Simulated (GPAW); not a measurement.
# SnS (Fm-3m) in GPAW: single point with PBEsol

Aim: the single point of SnS with PBEsol.

Program: GPAW 26.7.0. These are calculated values, not measurements. Logs are shortened: lines on timing, memory, paths and dates and some standing lists are left out, and cuts for length are marked. The log counts tension as positive stress, the text compression.

**1. The crystal as given**

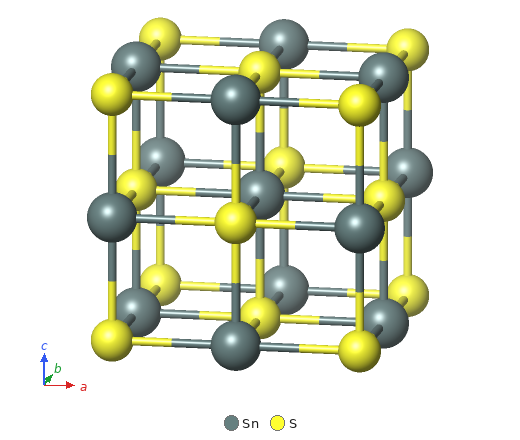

The structure, seen slightly off an axis (tin teal, sulfur yellow).

Measurements of this composition are mostly on another form, of space group No. 62.

**2. Single point, PBEsol**

File run.py:

```python
from ase import Atoms
from ase.dft.bandgap import bandgap
from ase.io import write
from ase.units import GPa
from gpaw import GPAW, PW, setup_paths

setup_paths.insert(0, '.')

atoms = Atoms(['Sn', 'S'],
              cell=[[0.0, 2.9, 2.9],
                    [2.9, 0.0, 2.9],
                    [2.9, 2.9, 0.0]],
              scaled_positions=[[0.5, 0.5, 0.5],
                                [0.0, 0.0, 0.0]],
              pbc=True)

calc = GPAW(mode=PW(450),
            xc='PBEsol',
            kpts={'size': (7, 7, 7), 'gamma': True},
            occupations={'name': 'fermi-dirac', 'width': 0.05},
            nbands=19,
            maxiter=120,
            txt='gpaw.txt')
atoms.calc = calc
energy = atoms.get_potential_energy()
forces = atoms.get_forces()
stress = atoms.get_stress()
calc.write('gs.gpw')
write('result.traj', atoms)
print(f'Energy: {energy:.6f} eV')
print('Forces (eV/A):')
print(forces.round(4))
print('Stress (GPa):', (stress / GPa).round(3))
print('Fermi level:', round(calc.get_fermi_level(), 4), 'eV')
print(f'Gap: {bandgap(calc)[0]:.4f} eV, direct: {bandgap(calc, direct=True)[0]:.4f} eV')
```

Potentials or basis: PAW data sets generated in the run's folder for this functional, pw.

The run is started by

```bash
$ gpaw-setup -f PBEsol S Sn
$ OMP_NUM_THREADS=1 python run.py
```

gpaw.txt:

```text
__  _  _
 | _ |_)|_||  |
 |__||  | ||/\| - 26.7.0

Input parameters:
  mode=PW(ecut=450.00000000000006),
  kpts=MonkhorstPack(size=(7, 7, 7), gamma=True),
  maxiter=120,
  nbands=19,
  occupations=Occupations(name='fermi-dirac', width=0.05),
  xc=XC(name='PBEsol')

Diagonalizing LCAO Hamiltonian
Converting LCAO to pw mode

                Sn

       S

Atoms  # Å, Bohr magnetons
|   | symbol |        x |        y |        z |    initial magnetic moments |
|---|--------|----------|----------|----------|-----------------------------|
| 0 |     Sn | 2.900000 | 2.900000 | 2.900000 | ( 0.0000,  0.0000,  0.0000) |
| 1 |      S | 0.000000 | 0.000000 | 0.000000 | ( 0.0000,  0.0000,  0.0000) |

Unit cell  # Å
| periodic |        x |        y |        z |  lengths |    angles |
|----------|----------|----------|----------|----------|-----------|
|      yes | 0.000000 | 2.900000 | 2.900000 | 4.101219 | 60.000000 |
|      yes | 2.900000 | 0.000000 | 2.900000 | 4.101219 | 60.000000 |
|      yes | 2.900000 | 2.900000 | 0.000000 | 4.101219 | 60.000000 |

Number of symmetries: 48
Symmetry operations  # r_c * U_cc + t_c -> r_c
|    | kind |            matrix            |
|----|------|------------------------------|
|  0 |  σ   |  1, 0, 0,  1, 0,-1,  1,-1, 0 |
|  1 |  C2  |  1, 0, 0,  1,-1, 0,  1, 0,-1 |
|  2 |  E   |  1, 0, 0,  0, 1, 0,  0, 0, 1 |
|  3 |  σ   |  1, 0, 0,  0, 0, 1,  0, 1, 0 |
|  4 |  C4  |  1, 0,-1,  1, 0, 0,  1,-1, 0 |
|  5 |  S6  |  1, 0,-1,  1,-1, 0,  1, 0, 0 |
|  6 |  σ   |  1, 0,-1,  0, 1,-1,  0, 0,-1 |
|  7 |  C3  |  1, 0,-1,  0, 0,-1,  0, 1,-1 |
|  8 |  S6  |  1,-1, 0,  1, 0, 0,  1, 0,-1 |
|  9 |  C4  |  1,-1, 0,  1, 0,-1,  1, 0, 0 |
| 10 |  C3  |  1,-1, 0,  0,-1, 1,  0,-1, 0 |
| 11 |  σ   |  1,-1, 0,  0,-1, 0,  0,-1, 1 |
| 12 |  σ   |  0, 1, 0,  1, 0, 0,  0, 0, 1 |
| 13 |  C4  |  0, 1, 0,  0, 1,-1, -1, 1, 0 |
| 14 |  C3  |  0, 1, 0,  0, 0, 1,  1, 0, 0 |
| 15 |  S6  |  0, 1, 0, -1, 1, 0,  0, 1,-1 |
| 16 |  C2  |  0, 1,-1,  1, 0,-1,  0, 0,-1 |
| 17 |  σ   |  0, 1,-1,  0, 1, 0, -1, 1, 0 |
| 18 |  S4  |  0, 1,-1,  0, 0,-1,  1, 0,-1 |
| 19 |  C4  |  0, 1,-1, -1, 1, 0,  0, 1, 0 |
| 20 |  C3  |  0, 0, 1,  1, 0, 0,  0, 1, 0 |
| 21 |  σ   |  0, 0, 1,  0, 1, 0,  1, 0, 0 |
| 22 |  S6  |  0, 0, 1,  0,-1, 1, -1, 0, 1 |
| 23 |  C4  |  0, 0, 1, -1, 0, 1,  0,-1, 1 |
| 24 |  S4  |  0, 0,-1,  1, 0,-1,  0, 1,-1 |
| 25 |  C3  |  0, 0,-1,  0, 1,-1,  1, 0,-1 |
| 26 |  C2  |  0, 0,-1,  0,-1, 0, -1, 0, 0 |
| 27 |  S6  |  0, 0,-1, -1, 0, 0,  0,-1, 0 |
| 28 |  S4  |  0,-1, 1,  1,-1, 0,  0,-1, 0 |
| 29 |  C4  |  0,-1, 1,  0, 0, 1, -1, 0, 1 |
| 30 |  C2  |  0,-1, 1,  0,-1, 0,  1,-1, 0 |
| 31 |  σ   |  0,-1, 1, -1, 0, 1,  0, 0, 1 |
| 32 |  C3  |  0,-1, 0,  1,-1, 0,  0,-1, 1 |
| 33 |  S6  |  0,-1, 0,  0, 0,-1, -1, 0, 0 |
| 34 |  S4  |  0,-1, 0,  0,-1, 1,  1,-1, 0 |
| 35 |  C2  |  0,-1, 0, -1, 0, 0,  0, 0,-1 |
| 36 |  C2  | -1, 1, 0,  0, 1, 0,  0, 1,-1 |
| 37 |  S6  | -1, 1, 0,  0, 1,-1,  0, 1, 0 |
| 38 |  S4  | -1, 1, 0, -1, 0, 1, -1, 0, 0 |
| 39 |  C3  | -1, 1, 0, -1, 0, 0, -1, 0, 1 |
| 40 |  S6  | -1, 0, 1,  0, 0, 1,  0,-1, 1 |
| 41 |  C2  | -1, 0, 1,  0,-1, 1,  0, 0, 1 |
| 42 |  C3  | -1, 0, 1, -1, 1, 0, -1, 0, 0 |
| 43 |  S4  | -1, 0, 1, -1, 0, 0, -1, 1, 0 |
| 44 |  C2  | -1, 0, 0,  0, 0,-1,  0,-1, 0 |
| 45 |  i   | -1, 0, 0,  0,-1, 0,  0, 0,-1 |
| 46 |  σ   | -1, 0, 0, -1, 1, 0, -1, 0, 1 |
| 47 |  C2  | -1, 0, 0, -1, 0, 1, -1, 1, 0 |

BZ-sampling:
  Number of BZ points: 343
  Number of IBZ points: 20

  Monkhorst-Pack size: [7, 7, 7]
  Monkhorst-Pack shift: [0, 0, 0]

K-points  # in reciprocal-cell coordinates
|     |                                coordinates |     weight |
|-----|--------------------------------------------|------------|
|   0 | (  0.00000000,   0.00000000,   0.00000000) | 0.00291545 |
|   1 | (  0.14285714,   0.14285714,   0.00000000) | 0.01749271 |
|   2 | (  0.14285714,   0.14285714,   0.14285714) | 0.02332362 |
|   3 | (  0.28571429,   0.14285714,   0.14285714) | 0.03498542 |
|   4 | (  0.28571429,   0.28571429,   0.00000000) | 0.01749271 |
|   5 | (  0.28571429,   0.28571429,   0.14285714) | 0.06997085 |
|   6 | (  0.28571429,   0.28571429,   0.28571429) | 0.02332362 |
|   7 | (  0.42857143,  -0.28571429,  -0.28571429) | 0.03498542 |
|   8 | (  0.42857143,   0.28571429,  -0.42857143) | 0.13994169 |
|   9 | (  0.42857143,   0.28571429,  -0.28571429) | 0.06997085 |
| ... |                                            |            |
|  19 | (  0.42857143,   0.42857143,   0.42857143) | 0.02332362 |

Plane wave coefficients: 1067
Cutoff: 450.00000000000006 eV

Spin-components: 1 (collinear spins)
Bands:           19
Projectors:      11
Spin-degeneracy: 2
Datatype:        complex128

Parallelization:
  kpt:    1
  domain: 1
  band:   1

Density:
  Valence electrons: 20.0
  Components: 1
  Grid points: [21 21 21]
  Charge: 0.0  # |e|

Potential:
  Grid points: [21 21 21]

species:
  Sn:
    name:    Tin
    Z:       50.0
    valence: 14
    core:    36
    charge:  0.0  # [|e|]
    compensation charges:
      type: gauss
      rc: 0.38  # [Å]
      lmax: 2
    cutoffs:
      filter: 2.23  # [Å]
      core: 2.35  # [Å]
    projectors
    | kind |    occ | energy [eV] | rcut [Å] |
    |------|--------|-------------|----------|
    |   5s |  2.000 |     -10.584 |    1.201 |
    |   5p |  2.000 |      -3.711 |    1.270 |
    |   4d | 10.000 |     -25.798 |    1.185 |
    |    s |        |      16.628 |    1.201 |
    |    p |        |      23.501 |    1.270 |
    |    d |        |       1.413 |    1.185 |

    Using partial waves for Sn as LCAO basis

  S:
    name:    Sulfur
    Z:       16.0
    valence: 6
    core:    10
    charge:  0.0  # [|e|]
    compensation charges:
      type: gauss
      rc: 0.24  # [Å]
      lmax: 2
    cutoffs:
      filter: 1.77  # [Å]
      core: 1.66  # [Å]
    projectors
    | kind |    occ | energy [eV] | rcut [Å] |
    |------|--------|-------------|----------|
    |   3s |  2.000 |     -17.192 |    0.974 |
    |   3p |  4.000 |      -6.978 |    0.979 |
    |    s |        |      10.020 |    0.974 |
    |    p |        |      20.234 |    0.979 |
    |    d |        |       0.000 |    0.900 |

    Using partial waves for S as LCAO basis

Reference energy: -178776.102675  # eV

eigensolver:
  PPCG
  Converge bands: occupied
  niter=2

density mixing:
  MSR1-Mixer
  Pratt-step length: 0.05
  Maximum mixing coefficient: 0.75
  Old densities: 10
  SVD Regularization: 0.005
  Good broyden scale: 1.0
  Trust region scale: 1.0
  Backstep threshold: 4.0
  History deletion threshold: 6.0
  Fourier metric: weight=20.0, sigma=0.015

occupation numbers:
  Fermi-Dirac:
    width: 0.0500  # eV

poisson solver:
  ecut: 3600.0000000000005  # eV

xc functional:
  name: PBEsol with 2 nearest neighbor stencil

convergence criteria:
- Maximum [total energy] change in last 3 cyles: 0.0005 eV / valence electron
- Maximum integral of absolute [dens]ity change: 0.0001 electrons / valence electron
- Maximum integral of absolute [eigenst]ate change: 4e-08 eV^2 / valence electron
maximum number of iterations: 120

SCF iterations
|iter     | |      energy | eigst |  dens |
|---------|-|-------------|-------|-------|
|iter:   1| |   -9.911239 | -0.15 |       |
|iter:   2| |   -9.850426 | -2.23 | -1.26 |
|iter:   3| |   -9.655413 | -2.18 | -1.31 |
|iter:   4| |   -9.654638 | -4.21 | -1.91 |
|iter:   5| |   -9.654693c| -4.78 | -2.29 |
|iter:   6| |   -9.654699c| -6.22 | -3.32 |
|iter:   7| |   -9.654700c| -7.23 | -3.79 |
|iter:   8| |   -9.654700c| -7.75c| -4.80c|

Converged in 8 steps
Energy contributions relative to reference atoms: (reference = -178776.102675)

Energy contributions:
  Kinetic:           9.624768
  Coulomb:         -10.453300
  Zero:              0.069402
  External:          0.000000
  Xc:               -8.895558
  Entropy:          -0.000023
  Spinorbit:         0.000000
  ----------------------------
  Free energy:      -9.654712
  Extrapolated:     -9.654700

dipole moment: (-18.627277, -18.627277, -18.627277)  # |e|*Ang

Fermi level: 6.493
Eigenvalues  # (at kpt = [0.000, 0.000, 0.000])
| band index |      eig [eV] | occ [0-2] |
|------------|---------------|-----------|
|          0 |       -15.297 |     2.000 |
|        ... |               |           |
|          2 |       -15.297 |     2.000 |
|          3 |       -15.295 |     2.000 |
|          4 |       -15.295 |     2.000 |
|          5 |        -7.777 |     2.000 |
|          6 |         1.389 |     2.000 |
|          7 |         3.641 |     2.000 |
[... 9 lines left out ...]
|         17 |        14.318 |     0.000 |
|         18 |        14.748 |     0.000 |

Gap: 0.877 eV
Transition (v -> c):
  (s=0, k=12, n=9, [0.43, 0.29, 0.29]) -> (s=0, k=12, n=10, [0.43, 0.29, 0.29])
No difference between direct/indirect transitions

Forces  # eV/Ang
|        x |       y |       z |
|----------|---------|---------|
| -0.00000 | 0.00000 | 0.00000 |  # Sn   0
|  0.00000 | 0.00000 | 0.00000 |  # S    1

Stress tensor  # eV/Ang^3
|         x |         y |         z |
|-----------|-----------|-----------|
|  0.018489 | -0.000000 | -0.000000 |
| -0.000000 |  0.018489 |  0.000000 |
| -0.000000 |  0.000000 |  0.018489 |

# Writing to gs.gpw (mode='')
```

Wall time 6.5 s (1 thread of Intel Xeon 6975P-C (Granite Rapids), shared host); peak memory 0.14 GiB.

What came out:

| Property | Result |
| --- | --- |
| Free energy | -9.6547 eV |
| Pressure | -3.0 GPa |
| Band gap on the k mesh | 0.88 eV, direct |

Levels at points of the mesh, in eV from the valence-band top:
```tsv
k point	band 6	band 7	band 8	band 9	band 10	band 11	band 12	band 13	band 14	band 15
(0.00, 0.00, 0.00)	-13.83	-4.66	-2.41	-2.41	-2.41	4.95	4.95	4.95	6.03	6.03
```

Caveat: the cutoff is short for stress and forces, so pressures can be off by a GPa or more; spin-orbit coupling is left out, which moves the levels of the heavy elements; an odd mesh through Γ misses points on the zone boundary, where band edges often lie.

**3. The reference run**

An earlier run on the cell as given: functional PBEsol; potentials or basis PAW data sets generated in the run's folder for this functional; cutoff 600 eV; basis pw; k mesh 8 × 8 × 8; occupations fermi-dirac, width 0.05 eV; no spin polarisation.

* Pressure: -2.0 GPa
* Band gap on the k mesh: 0.67 eV, indirect (least direct gap 0.74 eV)
